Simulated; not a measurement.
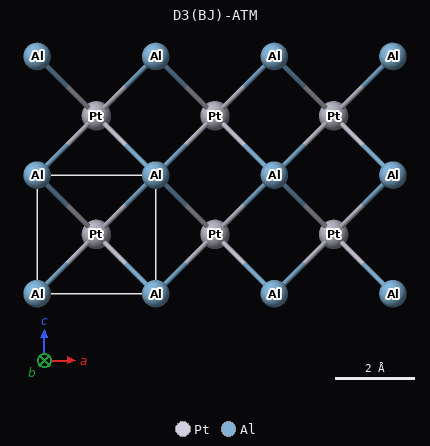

Crystalline AlPt (set up in Pm-3m), relaxed (cell and atoms) with several dispersion corrections. The picture shows the result with D3(BJ)-ATM. A ball-and-stick model of the cell of the calculation, repeated 3 × 1 × 2 with one cell outlined, seen along the b axis.

Computed with an electronic-structure code: PBEsol, built-in PAW. (plane-wave cutoff 420 eV; k-point mesh 9 × 9 × 9; occupations fermi-dirac; smearing width 0.05 eV; no spin polarisation; cell and atoms relaxed; force threshold 0.01 eV/Å)

```json
{"dispersion correction": "D3(BJ)-ATM", "volume (Å³/atom)": "13.999", "a (Å)": "3.037"}
{"dispersion correction": "D3(BJ)", "volume (Å³/atom)": "?", "a (Å)": "?"}
{"dispersion correction": "D4", "volume (Å³/atom)": "14.095", "a (Å)": "3.043"}
{"dispersion correction": "none", "volume (Å³/atom)": "14.330", "a (Å)": "3.060"}
```

**Fill in the missing row.**

With D3(BJ) the volume is the smallest of the series, below D3(BJ)-ATM (13.999). The calculation gives 13.900 Å³/atom (a = 3.029 Å). In order of volume: D3(BJ) < D3(BJ)-ATM < D4 < none; the spread is 3.1 %.

Timing: 4 timed runs behind this (inputs of 2 atoms) took 4.1 to 4.9 s of wall time each, on 2 threads of Arm Neoverse V1. Of these: PBEsol+D3(BJ) cell relaxation, 4.1 s; PBEsol cell relaxation, 4.2 s; PBEsol+D4 cell relaxation, 4.8 s. The times give a sense of scale, and aren't a controlled comparison. The hosts were shared with other jobs. The program was a development build.
